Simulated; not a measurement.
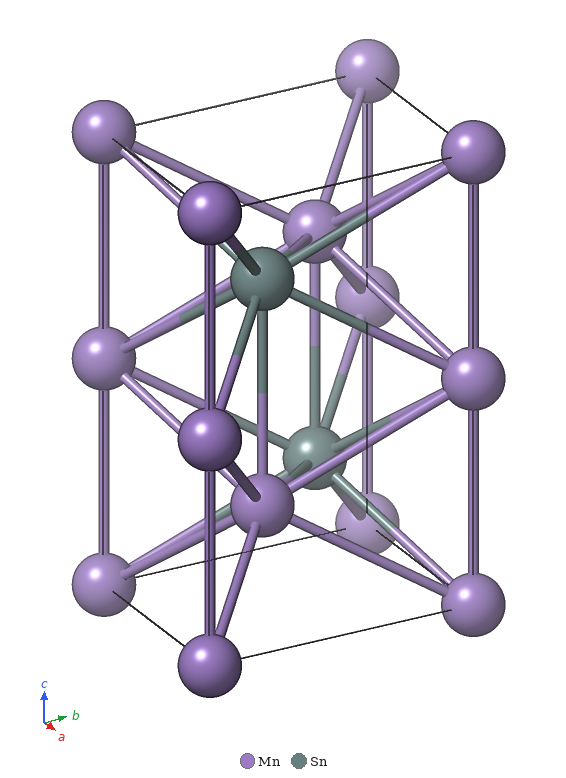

Drawn in the ball-and-stick manner and seen slightly off an axis. The frame is the conventional unit cell; atoms at its boundary are shown with their periodic copies.

Lattice parameters: a = 4.51 Å, b = 4.51 Å, c = 5.50 Å, α = 90.00°, β = 90.00°, γ = 120.00°.

The bonds drawn are Mn–Mn up to 3.06 Å, Mn–Sn up to 3.06 Å (cut-off distances).

**Find the formula by counting the atoms in the cell.**

Mn2Sn. The cell holds 4 Mn, 2 Sn, counting shared atoms by their share.

**Space group?**

P6_3/mmc (No. 194), with Mn on 2a, Mn on 2d and Sn on 2c.

**Which textbook structure type do you recognise?**

Ni₂In type.

**Describe the bonded network.**

The bonds build a three-dimensional framework.

It goes back to a structure as deposited in the Crystallography Open Database. The geometry comes from a coarse first relaxation with DFT PBE, scalar-relativistic, plane waves, PAW.

Run time: the PBE cell relaxation behind this (6 atoms in its input) took 86 s on one thread of Intel Xeon Platinum 8488C (Sapphire Rapids), with a peak memory of 0.57 GiB. The host was shared, and the program was a development build.
